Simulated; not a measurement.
Start from this file.

```
CELL_PARAMETERS angstrom
6.75361 0.00000 0.00000
0.00000 6.75361 0.00000
0.00000 0.00000 6.47366
ATOMIC_POSITIONS crystal
Zr 0.00000 0.50000 0.25000
Zr 0.00000 0.00000 0.00000
Si 0.50000 0.00000 0.25000
Si 0.00000 0.00000 0.50000
O 0.48835 0.29789 0.82855
O 0.67655 0.99509 0.08056
O 0.01165 0.20211 0.32855
O 0.32345 0.00491 0.08056
O 0.50491 0.17655 0.41944
O 0.20211 0.98835 0.67145
O 0.49509 0.82345 0.41944
O 0.29789 0.51165 0.17145
Zr 0.50000 0.00000 0.75000
Zr 0.50000 0.50000 0.50000
Si 0.00000 0.50000 0.75000
Si 0.50000 0.50000 0.00000
O 0.98835 0.79789 0.32855
O 0.17655 0.49509 0.58056
O 0.51165 0.70211 0.82855
O 0.82345 0.50491 0.58056
O 0.00491 0.67655 0.91944
O 0.70211 0.48835 0.17145
O 0.99509 0.32345 0.91944
O 0.79789 0.01165 0.67145
```

Question: Work out the structure from the coordinates.

Answer: The solid is ZrSiO$_{4}$. Space group: I-4 (No. 82). Lattice: body-centred tetragonal. The cell comprises 4 formula units: 4 Zr, 4 Si, 16 O. The neighbours of Zr are eight O at 2.08 to 2.53 Å. The Si atoms are each bonded to four O in a distorted tetrahedral arrangement at 1.62 to 1.76 Å. Each O has two Zr and one Si (2.08 to 2.53 Å to Zr, 1.62 to 1.76 Å to Si). Some metal-metal contacts may not be counted. The bonds build a three-dimensional framework.

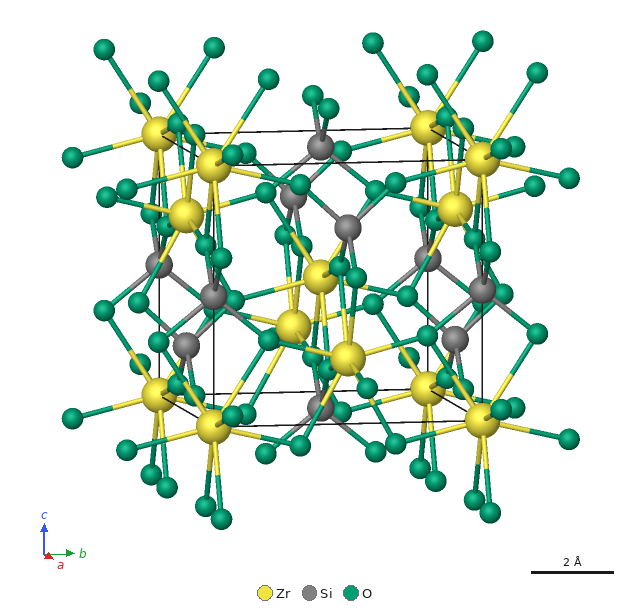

The crystal in a ball-and-stick representation, seen slightly off an axis. The parallelepiped is the conventional unit cell. A few atoms beyond the faces are included. Colours: zirconium yellow, silicon grey, oxygen teal.

Starting structure: a structure as deposited in the Crystallography Open Database. The cell was then strained or its atoms displaced on purpose. It was run through an electronic-structure code as a DFT input.

At this level of theory the cell isn't at rest (stretched, at -15 GPa and force components up to 3.3 eV/Å), so its distances can differ from those at equilibrium, the more so the softer the solid.

Run time: the PBE single point behind this (12 atoms in its input) took 12 s (wall time) on 2 threads of Arm Neoverse V1, with a peak memory of 0.5 GiB. The command was `dft run input.yaml --threads 2 --pin off --max-ram 3584MiB --backend cpu --events-out ev --progress --plain --runs-dir out`. The host was shared with other jobs. The program was a development build.
